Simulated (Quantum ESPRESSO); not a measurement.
Single-point calculation of ZnO (part 1 of 2)

The run: single-point calculation of ZnO (4 atoms in the cell). Method and program: Kohn-Sham DFT of a periodic cell, PBE, SSSP 1.3 efficiency PBE, no spin polarisation (Quantum ESPRESSO 7.5).

The structure derives from an entry of the Crystallography Open Database. The volume is scaled by 0.96.

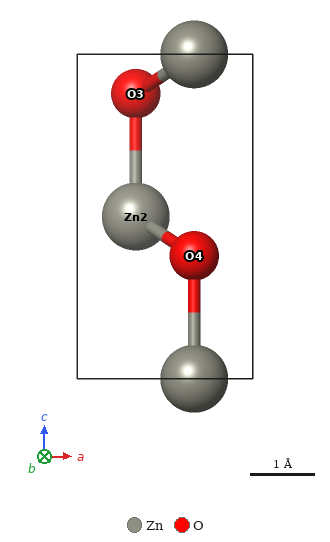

The structure (ball-and-stick view of the cell of the calculation, along the b axis; atoms are numbered from 1 in the order of the input). Near neighbours in the crystal (not all of them lie inside the picture): Zn has 4 O at 1.95 Å; O has 4 Zn at 1.95 Å.

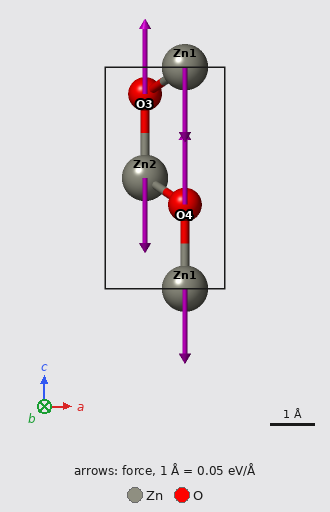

Forces on the atoms as pink arrows (ball-and-stick view of the cell of the calculation, along the b axis; atoms are numbered from 1 in the order of the input). The largest act on Zn1, Zn2 (0.09 eV/Å); O3, O4 (0.09 eV/Å). The geometry is not a stationary point of this energy.

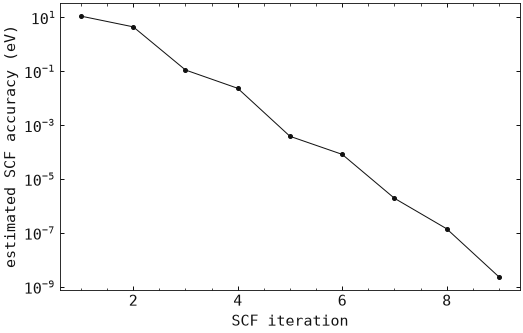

Convergence of the self-consistent field: estimated SCF accuracy against the iteration. The field takes 9 iterations in all.

The input that produced these results follows, with the program's output.

### The input
```
&CONTROL
  calculation = 'scf'
  prefix = 'pwscf'
  outdir = './tmp'
  pseudo_dir = './pseudo'
  tprnfor = .true.
  tstress = .true.
  disk_io = 'nowf'
/
&SYSTEM
  ibrav = 0
  nat = 4
  ntyp = 2
  ecutwfc = 55
  ecutrho = 440
  nbnd = 36
  occupations = 'smearing'
  smearing = 'fd'
  degauss = 0.00367493
/
&ELECTRONS
  conv_thr = 8d-10
  electron_maxstep = 120
  mixing_beta = 0.5
/
ATOMIC_SPECIES
Zn    65.3800 Zn_pbe_v1.uspp.F.UPF
O     15.9990 O.pbe-n-kjpaw_psl.0.1.UPF
CELL_PARAMETERS angstrom
   3.2053930491    0.0000000000    0.0000000000
  -1.6026965246    2.7759518096    0.0000000000
   0.0000000000    0.0000000000    5.1353529565
ATOMIC_POSITIONS crystal
Zn     0.6666666667    0.3333333333    0.0000000000
Zn     0.3333333333    0.6666666667    0.5000000000
O      0.3333333333    0.6666666667    0.8790100000
O      0.6666666667    0.3333333333    0.3790100000
K_POINTS automatic
9 9 5 0 0 0
```

Launch command:
```bash
OMP_NUM_THREADS=1 pw.x -in pw.in > pw.out
```

### Output
```
This program is part of the open-source Quantum ESPRESSO suite
     for quantum simulation of materials; please cite
         "P. Giannozzi et al., J. Phys.:Condens. Matter 21 395502 (2009);
         "P. Giannozzi et al., J. Phys.:Condens. Matter 29 465901 (2017);
         "P. Giannozzi et al., J. Chem. Phys. 152 154105 (2020);
          URL
     in publications or presentations arising from this work. More details at

     file O.pbe-n-kjpaw_psl.0.1.UPF: wavefunction(s)  2P renormalized
     Message from routine setup:
     using ibrav=0 with symmetry is DISCOURAGED, use correct ibrav instead

     G-vector sticks info
     --------------------
     sticks:   dense  smooth     PW     G-vecs:    dense   smooth      PW
     Sum        1111     559    163                48107    16995    2827

     Using Slab Decomposition

     bravais-lattice index     =            0
     lattice parameter (alat)  =       6.0573  a.u.
     unit-cell volume          =     308.3615 (a.u.)^3
     number of atoms/cell      =            4
     number of atomic types    =            2
     number of electrons       =        52.00
     number of Kohn-Sham states=           36
     kinetic-energy cutoff     =      55.0000  Ry
     charge density cutoff     =     440.0000  Ry
     scf convergence threshold =      8.0E-10
     mixing beta               =       0.5000
     number of iterations used =            8  plain     mixing
     Exchange-correlation= SLA  PW   PBX  PBC
                           (   1   4   3   4   0   0   0)

     celldm(1)=   6.057315  celldm(2)=   0.000000  celldm(3)=   0.000000
     celldm(4)=   0.000000  celldm(5)=   0.000000  celldm(6)=   0.000000

     crystal axes: (cart. coord. in units of alat)
               a(1) = (   1.000000   0.000000   0.000000 )
               a(2) = (  -0.500000   0.866025   0.000000 )
               a(3) = (   0.000000   0.000000   1.602098 )

     reciprocal axes: (cart. coord. in units 2 pi/alat)
               b(1) = (  1.000000  0.577350 -0.000000 )
               b(2) = (  0.000000  1.154701  0.000000 )
               b(3) = (  0.000000 -0.000000  0.624182 )

     PseudoPot. # 1 for Zn read from file:
     Zn_pbe_v1.uspp.F.UPF
     Pseudo is Ultrasoft, Zval = 20.0
     Generated by new atomic code, or converted to UPF format
     Using radial grid of  943 points,  6 beta functions with:
                l(1) =   0
                l(2) =   0
                l(3) =   1
                l(4) =   1
                l(5) =   2
                l(6) =   2
     Q(r) pseudized with  8 coefficients,  rinner =    1.100   1.100   1.100
                                                       1.100   1.100

     PseudoPot. # 2 for O  read from file:
     O.pbe-n-kjpaw_psl.0.1.UPF
     Pseudo is Projector augmented-wave + core cor, Zval =  6.0
     Generated using "atomic" code by A. Dal Corso  v.5.0.99 svn rev. 10869
     Shape of augmentation charge: BESSEL
     Using radial grid of 1095 points,  4 beta functions with:
                l(1) =   0
                l(2) =   0
                l(3) =   1
                l(4) =   1
     Q(r) pseudized with 0 coefficients

     atomic species   valence    mass     pseudopotential
     Zn               20.00    65.38000     Zn( 1.00)
     O                 6.00    15.99900     O ( 1.00)

     12 Sym. Ops. (no inversion) found ( 6 have fractional translation)

   Cartesian axes

     site n.     atom                  positions (alat units)
         1        Zn     tau(   1) = (   0.5000000   0.2886751   0.0000000  )
         2        Zn     tau(   2) = (  -0.0000000   0.5773503   0.8010489  )
         3        O      tau(   3) = (  -0.0000000   0.5773503   1.4082599  )
         4        O      tau(   4) = (   0.5000000   0.2886751   0.6072111  )

     number of k points=    36  Fermi-Dirac smearing, width (Ry)=  0.0037
                       cart. coord. in units 2pi/alat
        k(    1) = (   0.0000000   0.0000000   0.0000000), wk =   0.0049383
        k(    2) = (   0.0000000   0.0000000   0.1248363), wk =   0.0098765
        k(    3) = (   0.0000000   0.0000000   0.2496727), wk =   0.0098765
        k(    4) = (   0.0000000   0.1283001   0.0000000), wk =   0.0296296
        k(    5) = (   0.0000000   0.1283001   0.1248363), wk =   0.0592593
        k(    6) = (   0.0000000   0.1283001   0.2496727), wk =   0.0592593
        k(    7) = (   0.0000000   0.2566001   0.0000000), wk =   0.0296296
        k(    8) = (   0.0000000   0.2566001   0.1248363), wk =   0.0592593
        k(    9) = (   0.0000000   0.2566001   0.2496727), wk =   0.0592593
        k(   10) = (   0.0000000   0.3849002   0.0000000), wk =   0.0296296
        k(   11) = (   0.0000000   0.3849002   0.1248363), wk =   0.0592593
        k(   12) = (   0.0000000   0.3849002   0.2496727), wk =   0.0592593
        k(   13) = (   0.0000000   0.5132002   0.0000000), wk =   0.0296296
        k(   14) = (   0.0000000   0.5132002   0.1248363), wk =   0.0592593
        k(   15) = (   0.0000000   0.5132002   0.2496727), wk =   0.0592593
        k(   16) = (   0.1111111   0.1924501   0.0000000), wk =   0.0296296
        k(   17) = (   0.1111111   0.1924501   0.1248363), wk =   0.0592593
        k(   18) = (   0.1111111   0.1924501   0.2496727), wk =   0.0592593
        k(   19) = (   0.1111111   0.3207501   0.0000000), wk =   0.0592593
        k(   20) = (   0.1111111   0.3207501   0.1248363), wk =   0.1185185
        k(   21) = (   0.1111111   0.3207501   0.2496727), wk =   0.1185185
        k(   22) = (   0.1111111   0.4490502   0.0000000), wk =   0.0592593
        k(   23) = (   0.1111111   0.4490502   0.1248363), wk =   0.1185185
        k(   24) = (   0.1111111   0.4490502   0.2496727), wk =   0.1185185
        k(   25) = (   0.1111111   0.5773503   0.0000000), wk =   0.0296296
        k(   26) = (   0.1111111   0.5773503   0.1248363), wk =   0.0592593
        k(   27) = (   0.1111111   0.5773503   0.2496727), wk =   0.0592593
        k(   28) = (   0.2222222   0.3849002   0.0000000), wk =   0.0296296
        k(   29) = (   0.2222222   0.3849002   0.1248363), wk =   0.0592593
        k(   30) = (   0.2222222   0.3849002   0.2496727), wk =   0.0592593
        k(   31) = (   0.2222222   0.5132002   0.0000000), wk =   0.0592593
        k(   32) = (   0.2222222   0.5132002   0.1248363), wk =   0.1185185
        k(   33) = (   0.2222222   0.5132002   0.2496727), wk =   0.1185185
        k(   34) = (   0.3333333   0.5773503   0.0000000), wk =   0.0098765
        k(   35) = (   0.3333333   0.5773503   0.1248363), wk =   0.0197531
        k(   36) = (   0.3333333   0.5773503   0.2496727), wk =   0.0197531

     Dense  grid:    48107 G-vectors     FFT dimensions: (  45,  45,  72)

     Smooth grid:    16995 G-vectors     FFT dimensions: (  30,  30,  48)

     Initial potential from superposition of free atoms

     starting charge      51.9997, renormalised to      52.0000
     Starting wfcs are   34 randomized atomic wfcs +    2 random wfcs

     Self-consistent Calculation

     iteration #  1     ecut=    55.00 Ry     beta= 0.50
     Davidson diagonalization with overlap
     ethr =  1.00E-02,  avg # of iterations =  4.4

     total energy              =   -1006.25536528 Ry
     estimated scf accuracy    <       0.82944209 Ry

     iteration #  2     ecut=    55.00 Ry     beta= 0.50
     Davidson diagonalization with overlap
     ethr =  1.60E-03,  avg # of iterations =  2.0

     total energy              =   -1006.50113570 Ry
     estimated scf accuracy    <       0.32391335 Ry

     iteration #  3     ecut=    55.00 Ry     beta= 0.50
     Davidson diagonalization with overlap
     ethr =  6.23E-04,  avg # of iterations =  2.0

     total energy              =   -1006.56160385 Ry
     estimated scf accuracy    <       0.00779362 Ry

     iteration #  4     ecut=    55.00 Ry     beta= 0.50
     Davidson diagonalization with overlap
     ethr =  1.50E-05,  avg # of iterations =  2.6

     total energy              =   -1006.56242415 Ry
     estimated scf accuracy    <       0.00172664 Ry

     iteration #  5     ecut=    55.00 Ry     beta= 0.50
     Davidson diagonalization with overlap
     ethr =  3.32E-06,  avg # of iterations =  2.3

     total energy              =   -1006.56258759 Ry
     estimated scf accuracy    <       0.00002781 Ry

     iteration #  6     ecut=    55.00 Ry     beta= 0.50
     Davidson diagonalization with overlap
     ethr =  5.35E-08,  avg # of iterations =  2.0

     total energy              =   -1006.56259475 Ry
     estimated scf accuracy    <       0.00000594 Ry

     iteration #  7     ecut=    55.00 Ry     beta= 0.50
     Davidson diagonalization with overlap
     ethr =  1.14E-08,  avg # of iterations =  2.0

     total energy              =   -1006.56259520 Ry
     estimated scf accuracy    <       0.00000014 Ry

     iteration #  8     ecut=    55.00 Ry     beta= 0.50
     Davidson diagonalization with overlap
     ethr =  2.67E-10,  avg # of iterations =  1.7

     total energy              =   -1006.56259522 Ry
     estimated scf accuracy    <       0.00000001 Ry

     iteration #  9     ecut=    55.00 Ry     beta= 0.50
     Davidson diagonalization with overlap
     ethr =  1.92E-11,  avg # of iterations =  2.0

     End of self-consistent calculation

          k = 0.0000 0.0000 0.0000 (  2129 PWs)   bands (ev):

  -113.9720-113.9718 -68.1748 -68.1708 -68.1697 -68.1697 -68.1690 -68.1690
    -8.9017  -8.0979   3.5778   3.6031   3.6031   3.6479   3.8141   3.8141
     4.8947   4.8947   5.1300   5.1300   5.4130   8.6543   8.6543   9.4300
     9.5153   9.5153  10.3782  14.8933  17.9215  22.6029  22.6029  23.8979
    23.9426  23.9426  26.2486  27.9407

          k = 0.0000 0.0000 0.1248 (  2117 PWs)   bands (ev):

  -113.9720-113.9718 -68.1744 -68.1711 -68.1696 -68.1696 -68.1690 -68.1690
    -8.8291  -8.1789   3.4416   3.5651   3.6138   3.6138   3.7833   3.7833
     4.9255   4.9255   5.1171   5.1171   5.8453   8.7263   8.7379   8.7379
     9.4349   9.4349  11.2143  14.5481  18.2281  22.5967  22.6074  22.6074
    23.6455  23.6455  26.7571  28.3831

          k = 0.0000 0.0000 0.2497 (  2105 PWs)   bands (ev):

  -113.9719-113.9719 -68.1734 -68.1721 -68.1695 -68.1695 -68.1692 -68.1692
    -8.6349  -8.3867   3.3261   3.4007   3.6507   3.6507   3.7147   3.7147
     4.9984   4.9984   5.0723   5.0723   6.7555   7.7555   8.9559   8.9559
     9.2223   9.2223  12.4630  13.6551  19.1322  20.6418  22.7320  22.7320
    23.1068  23.1068  27.5583  28.5623

          k = 0.0000 0.1283 0.0000 (  2117 PWs)   bands (ev):

  -113.9720-113.9718 -68.1747 -68.1708 -68.1700 -68.1698 -68.1692 -68.1690
    -8.8283  -8.0659   3.5131   3.6439   3.6798   3.6927   3.8153   3.8725
     4.8634   4.8910   5.1369   5.1773   5.3993   8.2030   8.4817   8.8282
     9.3427   9.4234  11.2320  15.4095  17.9067  21.3834  22.7317  23.0575
    24.0982  24.1026  25.6069  27.2008

          k = 0.0000 0.1283 0.1248 (  2131 PWs)   bands (ev):

  -113.9720-113.9718 -68.1743 -68.1712 -68.1699 -68.1697 -68.1693 -68.1691
    -8.7588  -8.1420   3.4491   3.4967   3.6564   3.6795   3.8074   3.8400
     4.9019   4.9216   5.1214   5.1407   5.8690   8.2756   8.4794   8.5740
     9.2377   9.3359  11.7514  15.0082  18.2260  21.4449  22.5708  22.7364
    22.9420  23.7678  26.5614  27.8449

          k = 0.0000 0.1283 0.2497 (  2112 PWs)   bands (ev):

  -113.9719-113.9719 -68.1734 -68.1722 -68.1697 -68.1695 -68.1695 -68.1693
    -8.5736  -8.3380   3.3057   3.3443   3.6921   3.6977   3.7477   3.7670
     4.9902   4.9949   5.0718   5.0799   6.7782   7.6880   8.5820   8.8132
     8.9339   9.1043  12.8506  14.0416  19.1140  20.5344  21.9402  22.3936
    22.8550  23.2179  27.6346  28.5382

          k = 0.0000 0.2566 0.0000 (  2130 PWs)   bands (ev):

  -113.9719-113.9718 -68.1743 -68.1711 -68.1708 -68.1701 -68.1701 -68.1692
    -8.6320  -7.9897   3.3463   3.6957   3.7394   3.8326   4.0353   4.0457
     4.7880   4.9062   5.1509   5.2605   5.4223   7.1914   7.9912   8.0449
     9.0748   9.1777  12.5287  16.5035  17.8348  19.6612  21.6859  23.0452
    23.2287  24.0639  25.2610  27.3089

          k = 0.0000 0.2566 0.1248 (  2122 PWs)   bands (ev):

  -113.9719-113.9718 -68.1740 -68.1715 -68.1706 -68.1700 -68.1700 -68.1693
    -8.5718  -8.0518   3.2956   3.5106   3.7586   3.8057   3.9535   3.9962
     4.8525   4.9328   5.1307   5.1947   5.9408   7.3040   7.8283   8.1589
     8.9868   9.0738  12.8212  15.9264  18.1996  19.7599  21.5256  22.6907
    23.0424  23.8187  25.2782  27.9553

          k = 0.0000 0.2566 0.2497 (  2107 PWs)   bands (ev):
```

Cost: the PBE single point behind this (4 atoms in its input) took 46 s of wall time on one thread of Arm Neoverse V1. The host was shared with other jobs, which can slow a run.
